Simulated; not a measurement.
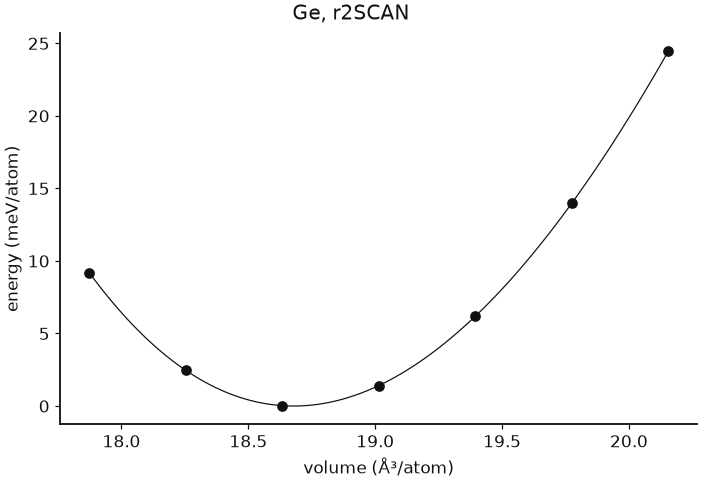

Plotted: energy against volume for Ge, space group Imma (No. 74).

The given structure:
```
CELL_PARAMETERS angstrom
-2.49590 2.65086 1.43695
2.49590 -2.65086 1.43695
2.49590 2.65086 -1.43695
ATOMIC_POSITIONS crystal
Ge 0.31406 0.06406 0.25000
Ge 0.68594 0.93594 0.75000
```

Computed with an electronic-structure code: plane-wave DFT, no spin polarisation; energies at scaled volumes of the given cell, shape and fractions fixed, counted from the fit's minimum, third-order Birch-Murnaghan fit. Level: r2SCAN.

```
       setting        value
        k mesh     11×11×11
   occupations  Fermi–Dirac
smearing width      0.05 eV
    potentials   built-in PAW
   wave cutoff       500 eV
density cutoff      2000 eV
```

This calculation gives: equilibrium volume 18.68 Å³/atom and bulk modulus 77.8 GPa.

Now the level changes from r2SCAN to PBEsol. The second calculation uses wave cutoff 420.0 eV. How do these quantities change?

The equilibrium volume falls from 18.68 to 18.38 Å³/atom (−1.6 %) and the bulk modulus rises from 77.8 to 79.4 GPa (+2.1 %).

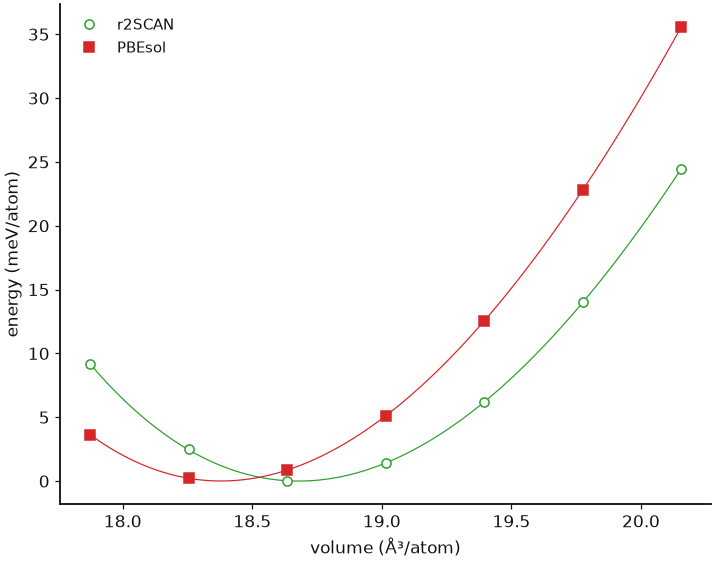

The two results together.

For both, limits of the calculation: the atomic fractions, and in a volume scan the shape, are frozen while scaling, which makes layered, chain and framework solids too stiff.

V0 and the bulk modulus come from third-order Birch–Murnaghan fits.

Wall time of the runs with 2 atoms in the input: PBEsol single point (7 runs), 1.1 to 1.6 s each; r2SCAN single point (7 runs), 2.5 to 3.5 s each; PBEsol equation of state, 8.8 s; r2SCAN equation of state, 21 s. They ran on 2 threads of AMD EPYC 9R45 (Zen 5). This isn't a like-for-like benchmark. The hosts were shared with other jobs. The program was a development build.
